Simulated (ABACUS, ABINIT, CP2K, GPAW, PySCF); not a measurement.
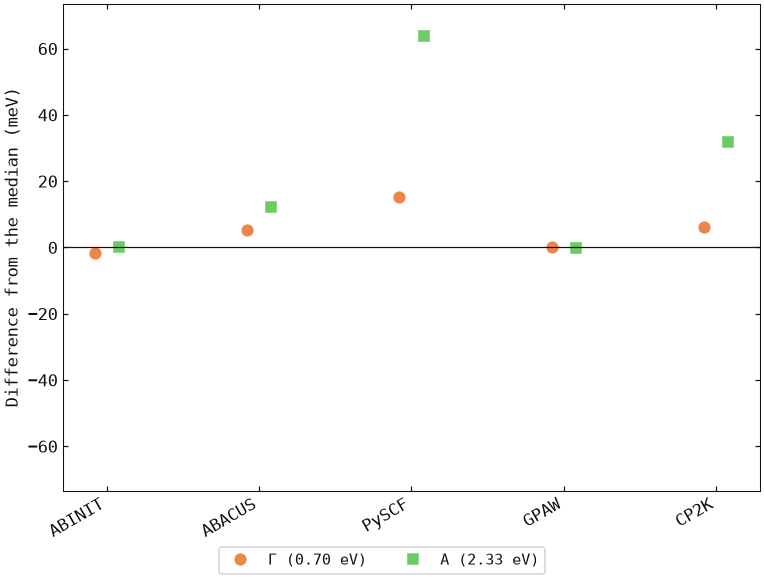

Lowest conduction level at each named k point, counted from the valence-band top at Γ, for wurtzite CdSe, space group P6_3mc, 4 atoms in the cell; a = 4.300 Å, c = 7.020 Å (hexagonal axes). Five programs ran PBE (no spin polarisation, no spin-orbit coupling) on the same cell and 7×7×4 k mesh. The plot shows each result less the median of the plane-wave runs, which the legend gives.

### What spread should one expect between these programs?

The plane-wave programs (ABACUS, GPAW and ABINIT) agree within 13 meV at these points; their potentials differ as well, also in the shells treated as valence. CP2K departs by up to +32 meV (at A) and PySCF departs by up to +64 meV (at A).

| program | kind | valence electrons | Γ (eV) | A (eV) |
| --- | --- | --- | --- | --- |
| ABINIT | plane waves | 36 | 0.694 | 2.327 |
| ABACUS | plane waves | 72 | 0.702 | 2.340 |
| PySCF | local basis | 36 | 0.711 | 2.391 |
| GPAW | plane waves | 36 | 0.696 | 2.327 |
| CP2K | local basis | 36 | 0.702 | 2.359 |

Settings. JTH PAW PBE v2.0, 599 eV cutoff, Fermi-Dirac smearing of 0.05 eV (ABINIT). PseudoDojo NC SR 0.4.1 PBE standard, 1401 eV cutoff, Fermi-Dirac smearing of 0.05 eV (ABACUS 3.10.1). DZVP-MOLOPT-SR/GTH-PBE (potentials made for PBE), 7×7×4 k mesh in the self-consistent step, Fermi-Dirac smearing of 0.05 eV (PySCF). GPAW PAW data sets (gpaw-data 1.2.1), 600 eV cutoff, Fermi-Dirac smearing of 0.05 eV (GPAW). POTENTIAL_UZH Cd GTH-PBE-q12, Se GTH-PBE-q6; TZVP-MOLOPT-PBE-GTH basis, Fermi-Dirac smearing of 0.026 eV (CP2K 2026.2).

Spin-orbit coupling is left out, which matters for Se. LDA, GGA and most meta-GGA functionals understate gaps. CP2K and PySCF: the basis of atomic orbitals isn't converged, which shifts gaps and empty levels.

Wall times with 4 atoms in the input: PySCF, 12 min on 4 threads. Each time covers all that its run computed. The hosts were shared with other jobs.
